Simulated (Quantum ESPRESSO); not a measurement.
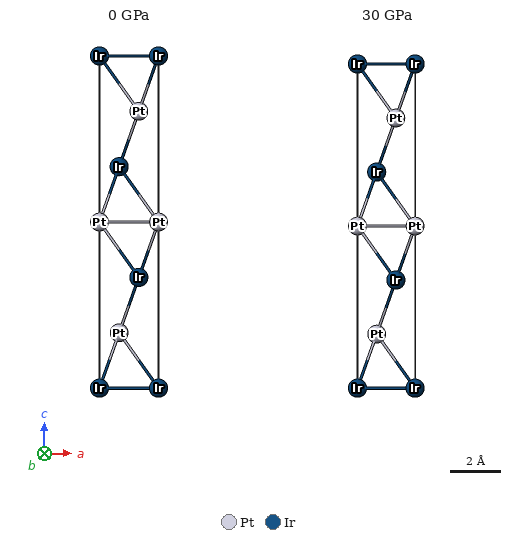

Crystalline IrPt (set up in R-3m), relaxed (cell and atoms) at several target pressures. The picture shows the first and the last member. Style: ball-and-stick. Shown: the conventional cell (3 times the calculation's cell), along the b axis. Lengths and directions refer to the drawn axes.

Computed with Quantum ESPRESSO 7.5: PBEsol, GBRV 1.5 PBEsol. Set-up: plane-wave cutoff 707.5 eV; k-point mesh 11 × 11 × 11; occupations fermi-dirac; smearing width 0.05 eV; no spin polarisation.

```json
{"pressure (GPa)": "0", "volume (Å³/atom)": "14.500", "a (Å)": "2.742", "c (Å)": "13.363"}
{"pressure (GPa)": "2", "volume (Å³/atom)": "14.415", "a (Å)": "2.737", "c (Å)": "13.337"}
{"pressure (GPa)": "5", "volume (Å³/atom)": "?", "a (Å)": "?", "c (Å)": "?"}
{"pressure (GPa)": "10", "volume (Å³/atom)": "14.105", "a (Å)": "2.717", "c (Å)": "13.241"}
{"pressure (GPa)": "20", "volume (Å³/atom)": "13.766", "a (Å)": "2.695", "c (Å)": "13.134"}
{"pressure (GPa)": "30", "volume (Å³/atom)": "13.470", "a (Å)": "2.675", "c (Å)": "13.039"}
```

> One row is withheld. What does the calculation give there?

Murnaghan's form V = V₀(1 + B′P/B₀)^(−1/B′), with V₀ = 14.500 Å³ from the row at zero pressure, fits the other rows with B₀ = 338 GPa and B′ = 4.91 (largest miss 0.001 Å³). At 5 GPa it gives 14.500 × (1 + 4.91 × 5/338)^(−1/4.91) = 14.294 Å³ per atom. The calculation gives 14.294 Å³/atom (a = 2.729 Å, c = 13.299 Å). The estimate is right to the digits shown. From the first member to the last: Pt–Pt 2.742 → 2.675 Å, Ir–Ir 2.742 → 2.675 Å, Ir–Pt 2.732 → 2.666 Å.

The whole series:

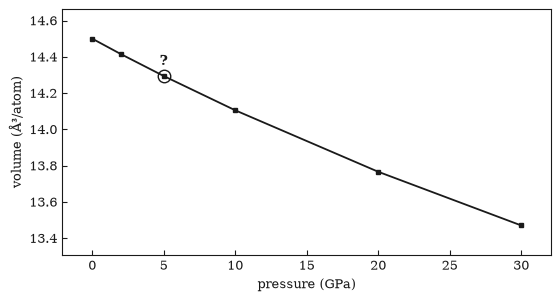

Cost: 6 timed runs behind this (PBEsol cell relaxation; inputs of 2 atoms) took 9.2 to 11 min of wall time each (median 9.5 min), on 2 MPI ranks of Arm Neoverse V2. Launch command: `OMP_NUM_THREADS=1 mpirun -n 2 pw.x -nk 2 -in pw.in > pw.out`. The hosts were shared with other jobs, which can slow a run.
